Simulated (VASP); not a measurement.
System: Cd$_{2}$SeS, space group P3m1, 4 atoms in the cell. The cell is scaled at fixed shape and fractional positions. At 26.55 Å³/atom, a = 4.220 Å, c = 6.887 Å (hexagonal axes). Method: PBEsol, VASP PAW PBE potentials, release 64 (Cd, Se, S), no spin polarisation, no spin-orbit coupling, 6×6×4 k mesh, 520 eV cutoff, Gaussian smearing of 0.02 eV (VASP).

At 26.55 Å³/atom the lowest conduction levels at the points plotted lie 0.66 eV (Γ), 2.22 eV (A), 2.93 eV (L) and 3.18 eV (M) above the valence top at Γ.

> How does each level move from 25.49 Å³/atom to 27.61 Å³/atom?

Γ falls by 0.17 eV, A falls by 0.16 eV, L stays within 0.03 eV and M falls by 0.12 eV. Straight lines against ln V have slopes of −2.2 eV at Γ, −1.9 eV at A, −0.3 eV at L and −1.6 eV at M. The lowest is the one at Γ, over the whole range, so among these points the gap stays direct.

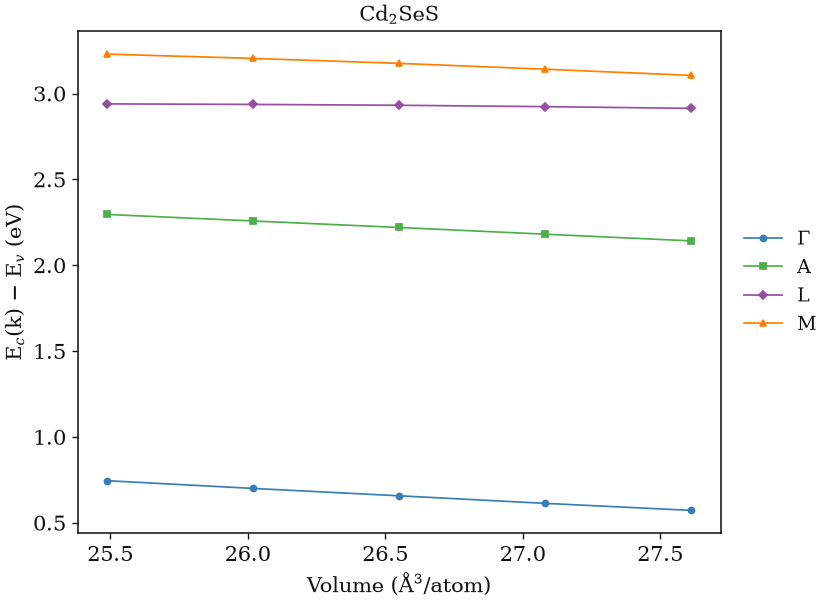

Lowest conduction level at each named k point, counted from the valence-band top at Γ.

```
       volume  Γ (eV)  A (eV)  L (eV)  M (eV)
25.49 Å³/atom    0.74    2.30    2.94    3.23
26.02 Å³/atom    0.70    2.26    2.94    3.21
26.55 Å³/atom    0.66    2.22    2.93    3.18
27.08 Å³/atom    0.61    2.18    2.92    3.14
27.61 Å³/atom    0.57    2.14    2.91    3.11
```

The PAW data sets were made with another functional. Spin-orbit coupling is left out, which matters for Se. LDA, GGA and most meta-GGA functionals understate gaps. The cell comes from a database of computed structures, and whether it is the stable form of this composition wasn't checked.

Cost: 5 timed runs behind this (PBEsol equation of state; inputs of 4 atoms) took 26 to 34 s of wall time each (median 29 s), on 2 MPI ranks of Intel Xeon Platinum 8488C (Sapphire Rapids). Launch command: `mpirun -np 2 vasp_std > vasp.out`. The hosts were shared with other jobs.
